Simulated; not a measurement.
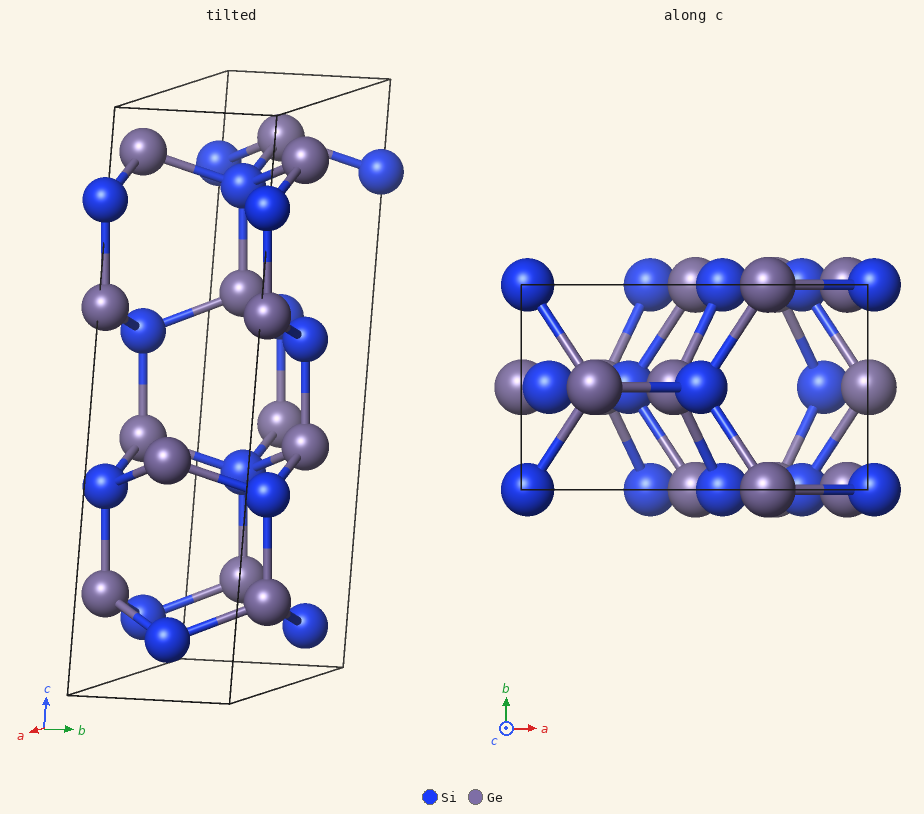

An orthographic ball-and-stick view of the structure, slightly off an axis and along the c axis. The frame is the conventional unit cell; atoms at its boundary are shown with their periodic copies. Cell: a = 6.763 Å, b = 3.904 Å, c = 13.206 Å, α = 90.00°, β = 102.32°, γ = 90.00°.

Describe the arrangement of the atoms.

It has the composition SiGe. It belongs to space group Cm (No. 8) and has a base-centred monoclinic lattice. The cell has 16 atoms, namely 8 Si, 8 Ge. The coordination, counted out to bonding distance, is Si 3 to 4 (mean 3.8) and Ge 3 to 4 (mean 3.8). The contacts within bonding distance build SiGe layers parallel to (001).

The model was built from a structure listed in the Materials Project. The cell was then strained or its atoms displaced on purpose. The program was used for an electronic-structure calculation on it.

Time and hardware: the r2SCAN single point behind this (8 atoms in its input) needed 30 s of wall time on 2 threads of Intel Xeon Platinum 8488C (Sapphire Rapids), with a peak memory of 0.88 GiB. The host was shared, and the program was a development build.
